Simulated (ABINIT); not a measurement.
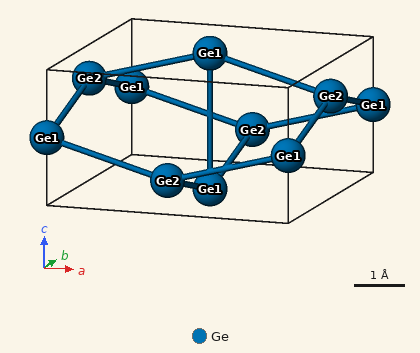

Figure 1. The input geometry (ball-and-stick view of the cell 2 times as large as that of the calculation, set on its symmetry axes, seen slightly off an axis; atoms are numbered from 1 in the order of the input). An atom can appear more than once, as a periodic image. Near neighbours in the periodic cell (some may lie outside the picture): Ge has 6 Ge at 2.67 to 2.79 Å.

# Optical-spectrum calculation, with input and output: Ge (part 1 of 2)

- system: Ge (I4₁/amd, 2 atoms in the cell)
- method: Kohn-Sham DFT of a periodic cell, LDA, HGH LDA, no spin polarisation (ABINIT 10.8.3)

The structure derives from a Materials Project entry.

### The program's output
```
.Version 10.8.3 of ABINIT
 DATASET    1 : space group I4_1/a m d (#141); Bravais tI (body-center tetrag.)
================================================================================
 Values of the parameters that define the memory need for DATASET  1.
     intxc =       0    ionmov =       0      iscf =       7    lmnmax =       6
     lnmax =       6     mgfft =      27  mpssoang =       3    mqgrid =    3001
     natom =       2  nloc_mem =       1    nspden =       1   nspinor =       1
    nsppol =       1      nsym =      16    n1xccc =       0    ntypat =       1
    occopt =       3   xclevel =       1
       mpw =         640          nfft =       19683          nkpt =         163
================================================================================
================================================================================

 DATASET    2 : space group I4_1/a m d (#141); Bravais tI (body-center tetrag.)
================================================================================
 Values of the parameters that define the memory need for DATASET  2.
     intxc =       0    ionmov =       0      iscf =      -3    lmnmax =       6
     lnmax =       6     mgfft =      27  mpssoang =       3    mqgrid =    3001
     natom =       2  nloc_mem =       1    nspden =       1   nspinor =       1
    nsppol =       1      nsym =      16    n1xccc =       0    ntypat =       1
    occopt =       3   xclevel =       1
       mpw =         640          nfft =       19683          nkpt =         163
================================================================================
================================================================================

 DATASET    3 : space group I4_1/a m d (#141); Bravais tI (body-center tetrag.)
================================================================================
 Values of the parameters that define the memory need for DATASET  3.
     intxc =       0    ionmov =       0      iscf =       7    lmnmax =       6
     lnmax =       6     mgfft =      27  mpssoang =       3    mqgrid =    3001
     natom =       2  nloc_mem =       1    nspden =       1   nspinor =       1
    nsppol =       1      nsym =      16    n1xccc =       0    ntypat =       1
    occopt =       3   xclevel =       1
       mpw =         640          nfft =       19683          nkpt =         163
================================================================================
================================================================================

--------------------------------------------------------------------------------
------------- Echo of variables that govern the present computation ------------
--------------------------------------------------------------------------------
 -outvars: echo values of preprocessed input variables --------
            acell      1.8897261259E+00  1.8897261259E+00  1.8897261259E+00 Bohr
              amu      7.26100000E+01
             ecut      1.40000000E+01 Hartree
           getden1          0
           getden2          1
           getden3          0
           getwfk1          0
           getwfk2          0
           getwfk3          2
             iscf1          7
             iscf2         -3
             iscf3          7
                       outvar_i_n : Printing only first  50 k-points.
              ixc           7
           jdtset        1    2    3
                       outvar_i_n : Printing only first  50 k-points.
         kptrlatt       12    0    0      0   12    0      0    0   12
          kptrlen      6.33774523E+01
            natom           2
            nband1          8
            nband2         16
            nband3         12
           nbdbuf1          0
           nbdbuf2          4
           nbdbuf3          0
           ndtset           3
            ngfft          27      27      27
             nkpt         163
            nstep1         80
            nstep2        120
            nstep3         80
             nsym          16
           ntypat           1
                       prtocc : prtvol=0, do not print more k-points.
                       prtocc : prtvol=0, do not print more k-points.
                       prtocc : prtvol=0, do not print more k-points.
           occopt           3
        optdriver1          0
        optdriver2          0
        optdriver3          8
           prtden1          1
           prtden2          0
           prtden3          1
        prtebands           0
           prteig           0
           prtevk1          0
           prtevk2          0
           prtevk3          1
            prtwf1          0
            prtwf2          1
            prtwf3          1
            rprim     -2.5744897190E+00  2.5744897190E+00  1.3974126432E+00
                       2.5744897190E+00 -2.5744897190E+00  1.3974126432E+00
                       2.5744897190E+00  2.5744897190E+00 -1.3974126432E+00
          spgroup         141
           tolvrs1     1.00000000E-12
           tolvrs2     0.00000000E+00
           tolvrs3     0.00000000E+00
           tolwfr1     0.00000000E+00
           tolwfr2     1.00000000E-12
           tolwfr3     0.00000000E+00
           tsmear      1.83746611E-03 Hartree
            typat      1  1
         wfk_task1          0
         wfk_task2          0
         wfk_task3          7
                       outvars : Printing only first  50 k-points.
           xangst     -4.4950674966E-18 -4.4950674966E-18  1.3974126432E+00
                       2.5744897190E+00  9.2089001166E-17  6.9870632160E-01
            xcart     -8.4944464861E-18 -8.4944464861E-18  2.6407271805E+00
                       4.8650804829E+00  1.7402299141E-16  1.3203635903E+00
             xred      5.0000000000E-01  5.0000000000E-01 -1.7460032811E-18
                       2.5000000000E-01  7.5000000000E-01  5.0000000000E-01
            znucl       32.00000

================================================================================

 chkinp: Checking input parameters for consistency, jdtset=   1.

 chkinp: Checking input parameters for consistency, jdtset=   2.

 chkinp: Checking input parameters for consistency, jdtset=   3.

================================================================================
== DATASET  1 ==================================================================

--- !DatasetInfo
iteration_state: {dtset: 1, }
dimensions: {natom: 2, nkpt: 163, mband: 8, nsppol: 1, nspinor: 1, nspden: 1, mpw: 640, }
cutoff_energies: {ecut:  14.0, pawecutdg:  -1.0, }
electrons: {nelect:   8.00000000E+00, charge:   0.00000000E+00, occopt:   3.00000000E+00, tsmear:   1.83746611E-03, }
meta: {optdriver: 0, ionmov: 0, optcell: 0, iscf: 7, paral_kgb: 0, }
...

 Exchange-correlation functional for the present dataset will be:
  LDA: Perdew-Wang 92 LSD fit to Ceperley-Alder data - ixc=7
  J.P.Perdew and Y.Wang, PRB 45, 13244 (1992)

 Real(R)+Recip(G) space primitive vectors, cartesian coordinates (Bohr,Bohr^-1):
 R(1)= -4.8650805  4.8650805  2.6407272  G(1)=  0.0000000  0.1027732  0.1893418
 R(2)=  4.8650805 -4.8650805  2.6407272  G(2)=  0.1027732  0.0000000  0.1893418
 R(3)=  4.8650805  4.8650805 -2.6407272  G(3)=  0.1027732  0.1027732  0.0000000
 Unit cell volume ucvol=  2.5001357E+02 bohr^3
 Angles (23,13,12)=  9.73769836E+01  9.73769836E+01  1.38005201E+02 degrees

 getcut: wavevector=  0.0000  0.0000  0.0000  ngfft=  27  27  27
         ecut(hartree)=     14.000   => boxcut(ratio)=   2.09795

--- Pseudopotential description ------------------------------------------------
- pspini: atom type   1  psp file is ./Ge.hgh
  32.00000   4.00000     10605                znucl, zion, pspdat
    3    1    2    0      2001   0.00000      pspcod,pspxc,lmax,lloc,mmax,r2well

 pspatm : COMMENT -
  the projectors are not normalized,
  so that the KB energies are not consistent with
  definition in PRB44, 8503 (1991).
  However, this does not influence the results obtained hereafter.

   1.17259317E+02                                ecore*ucvol(ha*bohr**3)
--------------------------------------------------------------------------------

================================================================================

--- !BeginCycle
iteration_state: {dtset: 1, }
solver: {iscf: 7, nstep: 80, nline: 4, wfoptalg: 0, }
tolerances: {tolvrs: 1.00E-12, }
...

     iter   Etot(hartree)      deltaE(h)  residm     vres2
 ETOT  1  -7.9693377707556    -7.969E+00 3.335E-02 6.913E+00
 ETOT  2  -7.9740604649032    -4.723E-03 4.891E-04 9.602E-02
 ETOT  3  -7.9740871688138    -2.670E-05 6.001E-04 2.569E-04
 ETOT  4  -7.9740872246380    -5.582E-08 2.221E-04 2.353E-06
 ETOT  5  -7.9740872250916    -4.535E-10 1.235E-04 2.183E-08
 ETOT  6  -7.9740872250961    -4.550E-12 1.272E-04 1.697E-10
 ETOT  7  -7.9740872250962    -5.329E-14 7.094E-05 2.610E-12
 ETOT  8  -7.9740872250962    -3.553E-15 7.454E-05 3.653E-13

 At SCF step    8       vres2   =  3.65E-13 < tolvrs=  1.00E-12 =>converged.

 Cartesian components of stress tensor (hartree/bohr^3)
  sigma(1 1)=  1.51562421E-04  sigma(3 2)=  0.00000000E+00
  sigma(2 2)=  1.51562421E-04  sigma(3 1)=  0.00000000E+00
  sigma(3 3)=  1.02874029E-04  sigma(2 1)=  0.00000000E+00

--- !ResultsGS
iteration_state: {dtset: 1, }
comment   : Summary of ground state results
lattice_vectors:
- [ -4.8650805,   4.8650805,   2.6407272, ]
- [  4.8650805,  -4.8650805,   2.6407272, ]
- [  4.8650805,   4.8650805,  -2.6407272, ]
lattice_lengths: [   7.36963,    7.36963,    7.36963, ]
lattice_angles: [ 97.377,  97.377, 138.005, ] # degrees, (23, 13, 12)
lattice_volume:   2.5001357E+02
convergence: {deltae: -3.553E-15, res2:  3.653E-13, residm:  7.454E-05, diffor: null, }
etotal    :  -7.97408723E+00
entropy   :   0.00000000E+00
fermie    :   2.15770085E-01
cartesian_stress_tensor: # hartree/bohr^3
- [  1.51562421E-04,   0.00000000E+00,   0.00000000E+00, ]
- [  0.00000000E+00,   1.51562421E-04,   0.00000000E+00, ]
- [  0.00000000E+00,   0.00000000E+00,   1.02874029E-04, ]
pressure_GPa:  -3.9816E+00
xred      :
- [  5.0000E-01,   5.0000E-01,  -1.7460E-18, Ge]
- [  2.5000E-01,   7.5000E-01,   5.0000E-01, Ge]
cartesian_forces: # hartree/bohr
- [ -0.00000000E+00,  -0.00000000E+00,  -0.00000000E+00, ]
- [ -0.00000000E+00,  -0.00000000E+00,  -0.00000000E+00, ]
force_length_stats: {min:   0.00000000E+00, max:   0.00000000E+00, mean:   0.00000000E+00, }
...

 Integrated electronic density in atomic spheres:
 ------------------------------------------------
 Atom  Sphere_radius  Integrated_density
    1        2.00000          1.61117257
    2        2.00000          1.61791100
================================================================================

 ----iterations are completed or convergence reached----

 Mean square residual over all n,k,spin=   12.925E-08; max=  74.543E-06
 reduced coordinates (array xred) for    2 atoms
       0.500000000000      0.500000000000     -0.000000000000
       0.250000000000      0.750000000000      0.500000000000
 rms dE/dt=  0.0000E+00; max dE/dt=  0.0000E+00; dE/dt below (all hartree)
    1       0.000000000000      0.000000000000      0.000000000000
    2       0.000000000000      0.000000000000      0.000000000000

 cartesian coordinates (angstrom) at end:
    1     -0.00000000000000    -0.00000000000000     1.39741264320000
    2      2.57448971900000     0.00000000000000     0.69870632160000
```
